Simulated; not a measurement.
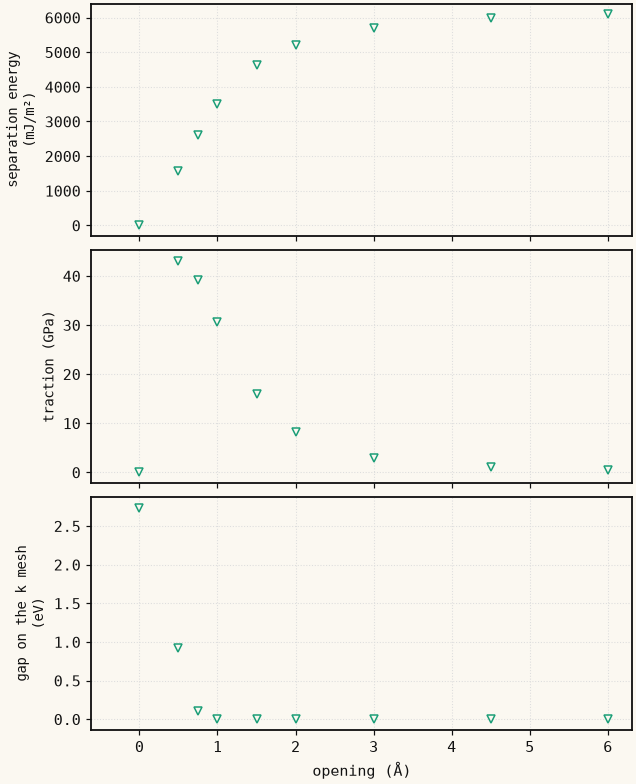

The figure shows the separation energy, traction and gap on the k mesh against opening for Nb₂O₅, space group C2/m (No. 12).

The given structure:
```xyz
14
Lattice="0.0536 0.0000 -3.9824 0.0000 3.8239 0.0000 12.8949 0.0000 0.0154" Properties=species:S:1:pos:R:3 pbc="T T T"
Nb   10.0674    0.0000   -0.2529
Nb    3.6199    1.9119   -0.2606
Nb    0.9933    0.0000   -3.7164
Nb    7.4408    1.9119   -3.7087
O    10.0598    0.0000   -2.0272
O     3.6124    1.9119   -2.0349
O     1.0009    0.0000   -1.9420
O     7.4483    1.9119   -1.9343
O    12.0046    0.0000   -3.9681
O     5.5571    1.9119   -3.9758
O     7.9398    0.0000   -3.9572
O     1.4923    1.9119   -3.9648
O     3.1209    0.0000   -0.0121
O     9.5684    1.9119   -0.0044
```

Method: rigid opening of a crystal across a plane by lengthening cell vector c along the normal, one cut a cell, unrelaxed, by plane-wave density functional theory with PAW datasets, free energies less that of the undisturbed cell; scalar-relativistic. Level: r2SCAN, no spin polarisation.

wave cutoff 500 eV; k mesh 6×6×2; occupations Gaussian; smearing width 0.05 eV; k shift (0, 0, 0) (mesh steps); start relaxed; height of the cut 0 (fraction of cell vector c).

The points at opening −0.30 Å, −0.15 Å and 0.25 Å are left out of the plot. What values does the calculation give there?

```json
{"opening (Å)": "-0.30", "separation energy (mJ/m²)": "1887.2", "traction (GPa)": "-158", "gap on the k mesh (eV)": "1.434"}
{"opening (Å)": "-0.15", "separation energy (mJ/m²)": "367.9", "traction (GPa)": "-55", "gap on the k mesh (eV)": "2.256"}
{"opening (Å)": "0.25", "separation energy (mJ/m²)": "553.8", "traction (GPa)": "36", "gap on the k mesh (eV)": "1.891"}
```

Caveats: atoms far too close at some points of the scan; gap closes along the scan on a mesh chosen for the insulator; no spin polarisation, a magnetic state may lie lower.

Timing: 12 of the runs behind this (r2SCAN single point; inputs of 14 atoms) took 11 to 44 s of wall time each (median 26 s), on 2 threads of Intel Xeon 6975P-C (Granite Rapids). Launch command: `dft run input.yaml --threads 2 --pin off --max-ram 5120MiB --backend cpu --events-out ev --progress --plain --runs-dir out`. The hosts were shared with other jobs. The program was a development build.
